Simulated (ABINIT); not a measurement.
# MgO2 (R-3m) in ABINIT: equation of state

How stiff is MgO2 in PBEsol, and what volume does it want? The cell is scaled to several volumes.

All numbers are computed with ABINIT 10.8.3 (patched build); they aren't measurements. Logs are shortened: lines on timing, memory, paths and dates and some standing lists are left out, and cuts for length are marked. The log counts tension as positive stress, the text compression.

## 1. The structure

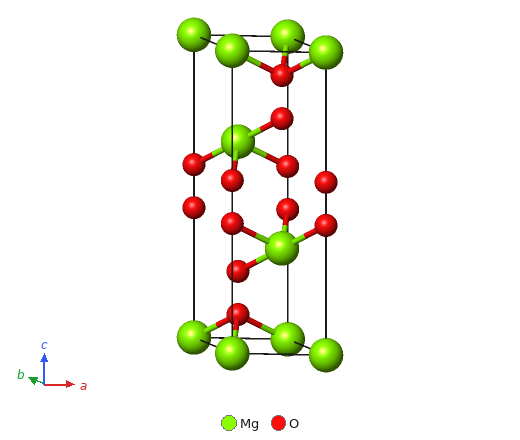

The structure, seen slightly off an axis (magnesium green, oxygen red).

The cell comes from a database or a generator and needn't be the stable form of this composition.

## 2. Equation of state, PBEsol

Contents of run.abi:

```
ndtset 7
getwfk -1
scalecart1 3*0.9795861087
scalecart2 3*0.9864848297
scalecart3 3*0.9932883884
scalecart4 3*1.0000000000
scalecart5 3*1.0066227096
scalecart6 3*1.0131594038
scalecart7 3*1.0196128224

pp_dirpath "./"
pseudos "Mg.upf, O.upf"

acell 3*1.0
rprim
     3.0325588157     1.7508486486     6.6026631588
    -3.0325588157     1.7508486486     6.6026631588
     0.0000000000    -3.5016972973     6.6026631588
ntypat 2
znucl 12 8
natom 3
typat 1 2 2
xred
     0.0000000000     0.0000000000     0.0000000000
     0.5712140000     0.5712140000     0.5712140000
     0.4287860000     0.4287860000     0.4287860000

ecut 42.0

kptopt 1
ngkpt 10 10 10
nshiftk 1
shiftk 0.0 0.0 0.0

ixc -116133

nband 15
occopt 3
tsmear 0.05 eV

nstep 100
tolvrs 1.0e-10

iomode 3
prtwf 1
prtden 0
prteig 0
prtebands 0
```

Potentials or basis: PseudoDojo NC SR PBEsol v0.4.1 standard.

Run with:

```bash
abinit run.abi > log 2>&1
```

run.abo:

```text
.Version 10.8.3 of ABINIT
 DATASET    1 : space group R-3 m (#166); Bravais hR (rhombohedral)
================================================================================
 Values of the parameters that define the memory need for DATASET  1.
     intxc =       0    ionmov =       0      iscf =       7    lmnmax =       5
     lnmax =       5     mgfft =      45  mpssoang =       3    mqgrid =    3001
     natom =       3  nloc_mem =       1    nspden =       1   nspinor =       1
    nsppol =       1      nsym =      12    n1xccc =    2501    ntypat =       2
    occopt =       3   xclevel =       2
       mpw =        2591          nfft =       91125          nkpt =         116
================================================================================
================================================================================
[... 61 lines left out ...]
 DATASET    7 : space group R-3 m (#166); Bravais hR (rhombohedral)
================================================================================
 Values of the parameters that define the memory need for DATASET  7.
     intxc =       0    ionmov =       0      iscf =       7    lmnmax =       5
     lnmax =       5     mgfft =      48  mpssoang =       3    mqgrid =    3001
     natom =       3  nloc_mem =       1    nspden =       1   nspinor =       1
    nsppol =       1      nsym =      12    n1xccc =    2501    ntypat =       2
    occopt =       3   xclevel =       2
       mpw =        2920          nfft =      110592          nkpt =         116
================================================================================
================================================================================

--------------------------------------------------------------------------------
------------- Echo of variables that govern the present computation ------------
--------------------------------------------------------------------------------
 -outvars: echo values of preprocessed input variables --------
            acell      1.0000000000E+00  1.0000000000E+00  1.0000000000E+00 Bohr
              amu      2.43050000E+01  1.59994000E+01
             ecut      4.20000000E+01 Hartree
           getwfk          -1
                       outvar_i_n : Printing only first  50 k-points.
              ixc     -116133
           jdtset        1    2    3    4    5    6    7
                       outvar_i_n : Printing only first  50 k-points.
         kptrlatt       10    0    0      0   10    0      0    0   10
          kptrlen1     5.94130498E+01
          kptrlen2     5.98314653E+01
          kptrlen3     6.02441092E+01
          kptrlen4     6.06511763E+01
          kptrlen5     6.10528514E+01
          kptrlen6     6.14493096E+01
          kptrlen7     6.18407171E+01
            natom           3
            nband          15
           ndtset           7
            ngfft1         45      45      45
            ngfft2         45      45      45
            ngfft3         45      45      45
            ngfft4         45      45      45
            ngfft5         45      45      45
            ngfft6         48      48      48
            ngfft7         48      48      48
             nkpt         116
            nstep         100
             nsym          12
           ntypat           2
                       prtocc : prtvol=0, do not print more k-points.
           occopt           3
           prtden           0
        prtebands           0
           prteig           0
            rprim1     2.9706524897E+00  1.7151070146E+00  6.4678771108E+00
                      -2.9706524897E+00  1.7151070146E+00  6.4678771108E+00
                       0.0000000000E+00 -3.4302140293E+00  6.4678771108E+00
            rprim2     2.9915732669E+00  1.7271856309E+00  6.5134270418E+00
                      -2.9915732669E+00  1.7271856309E+00  6.5134270418E+00
                       0.0000000000E+00 -3.4543712620E+00  6.5134270418E+00
            rprim3     3.0122054588E+00  1.7390976325E+00  6.5583486482E+00
                      -3.0122054588E+00  1.7390976325E+00  6.5583486482E+00
                       0.0000000000E+00 -3.4781952651E+00  6.5583486482E+00
            rprim4     3.0325588157E+00  1.7508486486E+00  6.6026631588E+00
                      -3.0325588157E+00  1.7508486486E+00  6.6026631588E+00
                       0.0000000000E+00 -3.5016972973E+00  6.6026631588E+00
            rprim5     3.0526425721E+00  1.7624440108E+00  6.6463906795E+00
                      -3.0526425721E+00  1.7624440108E+00  6.6463906795E+00
                       0.0000000000E+00 -3.5248880216E+00  6.6463906795E+00
            rprim6     3.0724654817E+00  1.7738887730E+00  6.6895502695E+00
                      -3.0724654817E+00  1.7738887730E+00  6.6895502695E+00
                       0.0000000000E+00 -3.5477775460E+00  6.6895502695E+00
            rprim7     3.0920358532E+00  1.7851877322E+00  6.7321600187E+00
                      -3.0920358532E+00  1.7851877322E+00  6.7321600187E+00
                       0.0000000000E+00 -3.5703754645E+00  6.7321600187E+00
          spgroup         166
           tolvrs      1.00000000E-10
           tsmear      1.83746611E-03 Hartree
            typat      1  2  2
                       outvars : Printing only first  50 k-points.
           xangst1     0.0000000000E+00  0.0000000000E+00  0.0000000000E+00
                      -5.8527347307E-17 -2.9610316856E-11  5.8652022195E+00
                       1.4579096575E-16 -2.2227004128E-11  4.4027572834E+00
           xangst2     0.0000000000E+00  0.0000000000E+00  0.0000000000E+00
                       1.6371571906E-16 -2.9818869619E-11  5.9065078213E+00
                      -1.3409294562E-16 -2.2383643592E-11  4.4337636379E+00
           xangst3     0.0000000000E+00  0.0000000000E+00  0.0000000000E+00
                       1.8979417176E-16 -3.0024239129E-11  5.9472436455E+00
                      -4.1842376242E-17 -2.2538030618E-11  4.4643422847E+00
           xangst4     0.0000000000E+00  0.0000000000E+00  0.0000000000E+00
                      -4.3824844125E-17 -3.0227332976E-11  5.9874289431E+00
                      -1.3012782400E-17 -2.2690363182E-11  4.4945076745E+00
           xangst5     0.0000000000E+00  0.0000000000E+00  0.0000000000E+00
                      -3.8223629016E-17 -3.0427812581E-11  6.0270819462E+00
                       1.0394780841E-17 -2.2840611303E-11  4.5242734936E+00
           xangst6     0.0000000000E+00  0.0000000000E+00  0.0000000000E+00
                       5.2301154972E-17 -3.0625247683E-11  6.0662199383E+00
                      -1.1530900857E-16 -2.2988932417E-11  4.5536527159E+00
           xangst7     0.0000000000E+00  0.0000000000E+00  0.0000000000E+00
                       8.9374361805E-18 -3.0820375950E-11  6.1048593236E+00
                      -8.9374361805E-18 -2.3135470328E-11  4.5826576553E+00
            xcart1     0.0000000000E+00  0.0000000000E+00  0.0000000000E+00
                      -1.1060065729E-16 -5.5955389360E-11  1.1083625868E+01
                       2.7550499690E-16 -4.2002950402E-11  8.3200054645E+00
            xcart2     0.0000000000E+00  0.0000000000E+00  0.0000000000E+00
                       3.0937787152E-16 -5.6349496963E-11  1.1161682143E+01
                      -2.5339894264E-16 -4.2298956089E-11  8.3785989826E+00
            xcart3     0.0000000000E+00  0.0000000000E+00  0.0000000000E+00
                       3.5865900491E-16 -5.6737589092E-11  1.1238661694E+01
                      -7.9070631554E-17 -4.2590705286E-11  8.4363842503E+00
            xcart4     0.0000000000E+00  0.0000000000E+00  0.0000000000E+00
                      -8.2816952907E-17 -5.7121380841E-11  1.1314600901E+01
                      -2.4590594871E-17 -4.2878572111E-11  8.4933885756E+00
            xcart5     0.0000000000E+00  0.0000000000E+00  0.0000000000E+00
                      -7.2232190379E-17 -5.7500232388E-11  1.1389534217E+01
                       1.9643288928E-17 -4.3162499910E-11  8.5496378217E+00
            xcart6     0.0000000000E+00  0.0000000000E+00  0.0000000000E+00
                       9.8834858965E-17 -5.7873330659E-11  1.1463494303E+01
                      -2.1790244606E-16 -4.3442786195E-11  8.6051565055E+00
            xcart7     0.0000000000E+00  0.0000000000E+00  0.0000000000E+00
                       1.6889306649E-17 -5.8242069644E-11  1.1536512159E+01
                      -1.6889306649E-17 -4.3719702715E-11  8.6599678973E+00
             xred      0.0000000000E+00  0.0000000000E+00  0.0000000000E+00
                       5.7121400000E-01  5.7121400000E-01  5.7121400000E-01
                       4.2878600000E-01  4.2878600000E-01  4.2878600000E-01
            znucl       12.00000    8.00000

================================================================================

 chkinp: Checking input parameters for consistency, jdtset=   1.

 chkinp: Checking input parameters for consistency, jdtset=   2.

 chkinp: Checking input parameters for consistency, jdtset=   3.

 chkinp: Checking input parameters for consistency, jdtset=   4.
[... 18 lines left out ...]
 Real(R)+Recip(G) space primitive vectors, cartesian coordinates (Bohr,Bohr^-1):
 R(1)=  2.9706525  1.7151070  6.4678771  G(1)=  0.1683132  0.0971757  0.0515367
 R(2)= -2.9706525  1.7151070  6.4678771  G(2)= -0.1683132  0.0971757  0.0515367
 R(3)=  0.0000000 -3.4302140  6.4678771  G(3)=  0.0000000 -0.1943513  0.0515367
 Unit cell volume ucvol=  1.9772250E+02 bohr^3
 Angles (23,13,12)=  4.78776427E+01  4.78776427E+01  4.78776427E+01 degrees

 getcut: wavevector=  0.0000  0.0000  0.0000  ngfft=  45  45  45
         ecut(hartree)=     42.000   => boxcut(ratio)=   2.06040

--- Pseudopotential description ------------------------------------------------
- pspini: atom type   1  psp file is ./Mg.upf
12 -116133 1 -1 1510                          pspcod,pspxc,lmax,lloc,mmax
     nproj     2     2     0

- pspini: atom type   2  psp file is ./O.upf
12 -116133 2 -1 936                           pspcod,pspxc,lmax,lloc,mmax
     nproj     2     2     1

   4.76090348E+02                                ecore*ucvol(ha*bohr**3)
--------------------------------------------------------------------------------

================================================================================

--- !BeginCycle
iteration_state: {dtset: 1, }
solver: {iscf: 7, nstep: 100, nline: 4, wfoptalg: 0, }
tolerances: {tolvrs: 1.00E-10, }
...

     iter   Etot(hartree)      deltaE(h)  residm     vres2
 ETOT  1  -92.203581024196    -9.220E+01 1.096E-01 3.131E+02
 ETOT  2  -92.269251890959    -6.567E-02 3.934E-02 1.600E+02
 ETOT  3  -92.294953072293    -2.570E-02 6.188E-03 3.640E+00
 ETOT  4  -92.295369018094    -4.159E-04 2.063E-03 7.574E-02
 ETOT  5  -92.295377576571    -8.558E-06 1.017E-03 7.362E-04
 ETOT  6  -92.295377627850    -5.128E-08 6.293E-04 4.578E-05
 ETOT  7  -92.295377630050    -2.201E-09 5.772E-04 1.025E-06
 ETOT  8  -92.295377630126    -7.617E-11 2.264E-04 6.866E-08
 ETOT  9  -92.295377630132    -5.372E-12 4.014E-04 2.688E-09
 ETOT 10  -92.295377630132    -4.405E-13 1.512E-04 4.013E-11
[... 1047 lines left out ...]
 Cartesian components of stress tensor (hartree/bohr^3)
  sigma(1 1)=  2.92886131E-04  sigma(3 2)=  4.98275290E-14
  sigma(2 2)=  2.92886130E-04  sigma(3 1)=  0.00000000E+00
  sigma(3 3)=  5.38690845E-04  sigma(2 1)=  0.00000000E+00

-Cartesian components of stress tensor (GPa)         [Pressure= -1.1028E+01 GPa]
- sigma(1 1)=  8.61700746E+00  sigma(3 2)=  1.46597652E-09
- sigma(2 2)=  8.61700744E+00  sigma(3 1)=  0.00000000E+00
- sigma(3 3)=  1.58488318E+01  sigma(2 1)=  0.00000000E+00

== END DATASET(S) ==============================================================
================================================================================

 -outvars: echo values of variables after computation  --------
            acell      1.0000000000E+00  1.0000000000E+00  1.0000000000E+00 Bohr
           etotal1    -9.2295377630E+01
           etotal2    -9.2295660318E+01
           etotal3    -9.2295521178E+01
           etotal4    -9.2295003024E+01
           etotal5    -9.2294144446E+01
           etotal6    -9.2292979269E+01
           etotal7    -9.2291539605E+01
            fcart1    -0.0000000000E+00 -0.0000000000E+00 -0.0000000000E+00
                       2.9265730803E-20 -1.0727404713E-20 -6.3983312487E-04
                      -2.9265730803E-20  1.0727404713E-20  6.3983312487E-04
            fcart2    -0.0000000000E+00 -0.0000000000E+00 -0.0000000000E+00
                      -1.0013992907E-19 -2.1404471773E-19 -2.5976346891E-03
                       1.0013992907E-19  2.1404471773E-19  2.5976346891E-03
            fcart3    -0.0000000000E+00 -4.4332658335E-19 -0.0000000000E+00
                      -9.9051650746E-19  3.3394248671E-19 -4.4230735861E-03
                       9.9051650746E-19  1.0938409664E-19  4.4230735861E-03
            fcart4    -0.0000000000E+00 -0.0000000000E+00 -0.0000000000E+00
                       2.4947913602E-18  1.2134782698E-19 -6.1258177983E-03
                      -2.4947913602E-18 -1.2134782698E-19  6.1258177983E-03
            fcart5    -3.7884629137E-19 -0.0000000000E+00 -0.0000000000E+00
                      -2.0328913631E-20  1.7225947205E-18 -7.7151684511E-03
                       3.9917520500E-19 -1.7225947205E-18  7.7151684511E-03
[... 44 lines left out ...]
           xangst2     0.0000000000E+00  0.0000000000E+00  0.0000000000E+00
                       1.6371571906E-16 -2.9818869619E-11  5.9065078213E+00
                      -1.3409294562E-16 -2.2383643592E-11  4.4337636379E+00
           xangst3     0.0000000000E+00  0.0000000000E+00  0.0000000000E+00
                       1.8979417176E-16 -3.0024239129E-11  5.9472436455E+00
                      -4.1842376242E-17 -2.2538030618E-11  4.4643422847E+00
           xangst4     0.0000000000E+00  0.0000000000E+00  0.0000000000E+00
                      -4.3824844125E-17 -3.0227332976E-11  5.9874289431E+00
                      -1.3012782400E-17 -2.2690363182E-11  4.4945076745E+00
           xangst5     0.0000000000E+00  0.0000000000E+00  0.0000000000E+00
                      -3.8223629016E-17 -3.0427812581E-11  6.0270819462E+00
                       1.0394780841E-17 -2.2840611303E-11  4.5242734936E+00
           xangst6     0.0000000000E+00  0.0000000000E+00  0.0000000000E+00
                       5.2301154972E-17 -3.0625247683E-11  6.0662199383E+00
                      -1.1530900857E-16 -2.2988932417E-11  4.5536527159E+00
           xangst7     0.0000000000E+00  0.0000000000E+00  0.0000000000E+00
                       8.9374361805E-18 -3.0820375950E-11  6.1048593236E+00
                      -8.9374361805E-18 -2.3135470328E-11  4.5826576553E+00
             xred      0.0000000000E+00  0.0000000000E+00  0.0000000000E+00
                       5.7121400000E-01  5.7121400000E-01  5.7121400000E-01
                       4.2878600000E-01  4.2878600000E-01  4.2878600000E-01
 Calculation completed.
```

Run time: 22 min. Hardware: 1 thread of Arm Neoverse V1, shared host; peak memory 0.2 GiB.

Results:

```yaml
Equilibrium_volume: 10.01 Å³/atom
Bulk_modulus_at_fixed_shape_and_positions: 140 GPa
Pressure_derivative_of_the_bulk_modulus: 4.2
```

Energy against volume, from the lowest point:
```
volume (Å³/atom)  energy (meV/atom)
           9.766               2.56
           9.974               0.00
          10.182               1.26
          10.390               5.96
          10.598              13.75
          10.805              24.32
          11.013              37.38
```

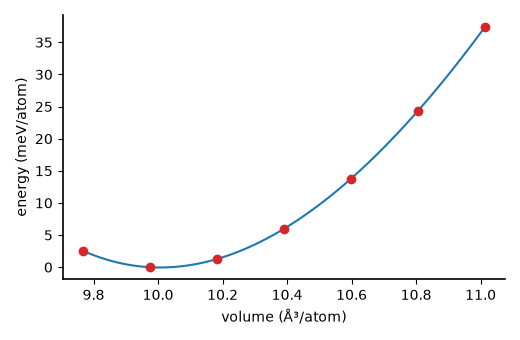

Energy against volume with the fitted curve.

Caveat: pressures at fixed basis lie under the slope of the energies; the cell was scaled at fixed shape and fractional positions, which overstates the stiffness of a crystal with free parameters, most of all of layers and chains.
